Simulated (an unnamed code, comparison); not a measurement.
System: Ni₃In₂S₂ (shandite), space group R-3m (No. 166).

Method: density functional and related methods for the ideal system with static nuclei, beside a published experiment (unnamed code).

- measurement temperature: 300 K

The measurement: X-ray diffraction, refined; Bridgman-type melt-grown crystal.

Settings: LDA: 420 eV, k mesh 9×9×9, own relaxed cell; PBE: 420 eV, k mesh 9×9×9, own relaxed cell; PBE+D3(BJ): 420 eV, k mesh 9×9×9, own relaxed cell; PBEsol: 420 eV, k mesh 9×9×9, own relaxed cell; r2SCAN: 500 eV, k mesh 9×9×9, own relaxed cell.

What does the calculation give for the lattice constant c (R-3m, standard setting, hexagonal axes) by several levels of theory beside the measured value? The cases: LDA; PBE; PBE+D3(BJ); PBEsol; r2SCAN.

The measured value is 13.53 Å. Nearest: r2SCAN. From nearest to farthest: r2SCAN 13.49 (−0.3 %); PBEsol 13.41 (−0.9 %); PBE+D3(BJ) 13.40 (−1.0 %); PBE 13.67 (+1.1 %); LDA 13.23 (−2.2 %) (values in Å). The measurement lies within the span of the levels: LDA falls short and PBE overshoots, the usual pattern of over- and underbinding.

| source | lattice constant (Å) |
| --- | --- |
| LDA | 13.23 |
| PBE | 13.67 |
| PBE+D3(BJ) | 13.40 |
| PBEsol | 13.41 |
| r2SCAN | 13.49 |
| measured | 13.53 |

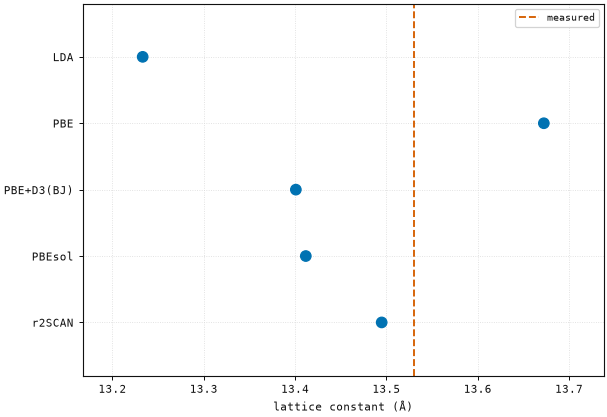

Note: about the measurement: room-temperature value; about the measurement and the calculation: same hexagonal axis of the same phase; measured at room temperature, computed for static nuclei; runs made as convergence tests (coarser mesh, lower cutoff, thinner slab) are left out here.

Notes kept with the whole set of runs made for this paper; some concern runs or levels that aren't shown here:
- The PBE, cutoff lowered to 240 eV run 'relax cell and atoms' ended as not converged.
- The levels marked 'coarse k mesh' or 'cutoff lowered' are unconverged on purpose, to show what the saving costs.
- The levels differ in their occupations: smearing of 0.15 eV for PBE, coarse k mesh, PBE, PBEsol; smearing of 0.1 eV for LDA, PBE+D3(BJ), r2SCAN.

Wall time of the runs with 7 atoms in the input, where recorded: PBEsol single point, 3 s on 2 threads; PBE single point, 9.8 s on one thread; PBE cell relaxation (3 runs), 13 s to 1.9 min each on 1 to 2 threads; PBEsol cell relaxation (2 runs), 40 to 48 s each on 2 threads; LDA cell relaxation, 4 min on 2 threads; PBE+D3(BJ) cell relaxation, 4.5 min on 2 threads; r2SCAN cell relaxation, 6.8 min on 2 threads. They ran on various AMD EPYC and Arm Neoverse processors. Each time covers all that its run computed. The hosts were shared, so the times are rough. The unnamed code was a development build.
